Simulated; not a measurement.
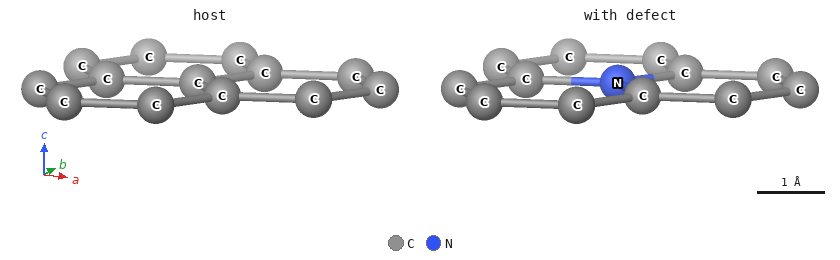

Left: perfect C. Right: the same region with one point defect, after relaxing the atoms in a supercell of 16 sites. Style: ball-and-stick. Shown: the atoms within 3.3 Å of one point, slightly off an axis.

All numbers below come from DFT PBE, scalar-relativistic, plane waves, PAW. Set-up: plane-wave cutoff 420 eV; k-point mesh 1 × 1 × 1; occupations gaussian; smearing width 0.1 eV; no spin polarisation. The cell is small and the k-mesh coarse, so the numbers are rough. The axes drawn are those of the host's conventional cell.

### What kind of defect was made?

A carbon atom is replaced by nitrogen.

The charge state of the cell is 0.

### What does the relaxation do around it?

In the host the C atom has 3 C at 1.42 Å; the N atom ends with 3 C at 1.44 Å. Relaxing the atoms from the host's sites lowers the energy by 0.03 eV. At a tolerance of 0.02 Å the relaxed supercell has space group P-6m2.

Wall time of the runs with 16 atoms in the input, where recorded: PBE single point, 0.42 s; PBE relaxation, 2.5 s. They ran on 4 threads of AMD EPYC 7R43 (Zen 3). This isn't a like-for-like benchmark. The machines were shared, so the times are rough. The program was a development build.
